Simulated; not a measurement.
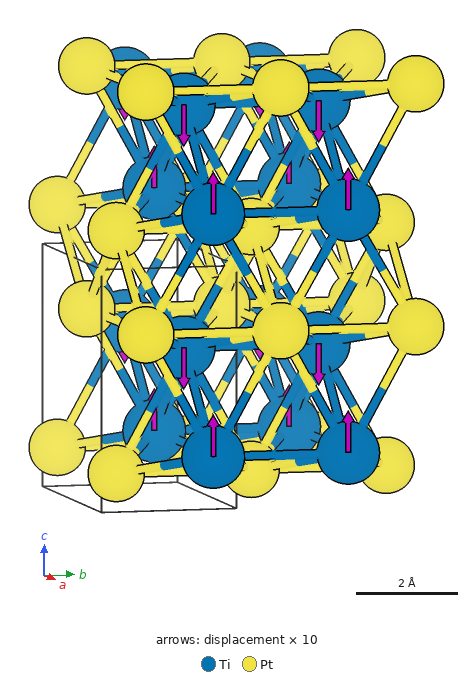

A symmetric starting cell of TiPt. The purple arrows show how the atoms are displaced (without the part that the change of the cell carries along), magnified 10 times. Besides, the cell is strained by +1.2 % along c, −4.1 % along a, −5.5 % along b (volume −8.2 %). The picture is a ball-and-stick view of the cell of the calculation, repeated 2 × 2 × 2 with one cell outlined, seen slightly off an axis.

These are results of DFT PBEsol, scalar-relativistic, plane waves, PAW, not measurements. Settings: plane-wave cutoff 420 eV; k-point mesh 10 × 16 × 10; occupations gaussian; smearing width 0.1 eV; no spin polarisation.

How are the atoms displaced, and what does the calculation give?

Answer. The Ti atoms are displaced by 0.09 Å relative to the cell. No relaxation follows. The starting cell wasn't computed here and needn't be at equilibrium, so the pressure needn't be due to the change alone. The pressure is 16.6 GPa (not all of it need come from the change, since the unchanged cell can be under pressure at this level too). The principal stresses (compression positive) are 27.3 GPa along b, 17.8 GPa along a, 4.8 GPa along c. The largest forces, 0.54 eV/Å, act on 2 Pt atoms of the calculation's cell. The forces point partly back along the displacements (cosine −0.62). Some distances before and after: Ti–Ti 3.001 → 2.835 Å, Ti–Ti 2.768 → 2.617 Å, Pt–Pt 2.768 → 2.617 Å, Pt–Ti 2.742 → 2.644 to 2.813 Å. The space group stays Pmma (No. 51).

Run time: the PBEsol single point behind this (4 atoms in its input) took 69 s of wall time on one thread (processor not recorded). Command: `dft run input.yaml --threads 1 --pin off --max-ram 1331MiB --backend cpu --events-out ev --progress --plain --runs-dir out`. The program was a development build.
